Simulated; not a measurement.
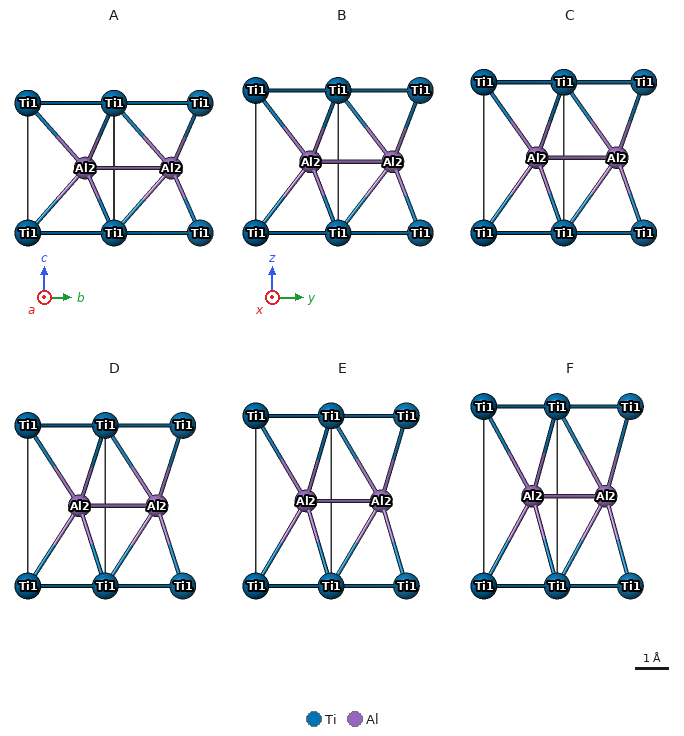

A scan of a crystal of TiAl (P-6m2) along one coordinate. x, y and z are the Cartesian axes of the input. A ball-and-stick model of the cell of the calculation, repeated 2 × 2 × 1 with one cell outlined, seen along the a axis.

All numbers below come from DFT PBEsol, scalar-relativistic, plane waves, PAW. (plane-wave cutoff 420 eV; k-point mesh 24 × 24 × 12; occupations gaussian; smearing width 0.15 eV; no spin polarisation). Energies (free energies at the smearing named) are counted from the cell as listed in its source, which wasn't relaxed.

Question: Which coordinate changes from frame to frame?

Answer: The ratio of the cell's length along z to its lengths across, counted as 1 for the reference, is changed at fixed volume (a c/a path), with the atoms kept at their fractional coordinates. In the frames the relative ratio is 0.80 (A), 0.92 (B), 1.00 (C), 1.10 (D), 1.20 (E), 1.30 (F). Their energies are 179 meV/atom, 22 meV/atom, 0 meV/atom, 59 meV/atom, 206 meV/atom, 413 meV/atom.

Cost: 9 of the runs behind this (PBEsol single point; inputs of 2 atoms) took 11 to 41 s of wall time each (median 29 s), on one thread of AMD EPYC 7R43 (Zen 3) or Intel Xeon at 2.5 GHz (Skylake/Cascade Lake). The hosts were shared with other jobs. The program was a development build.
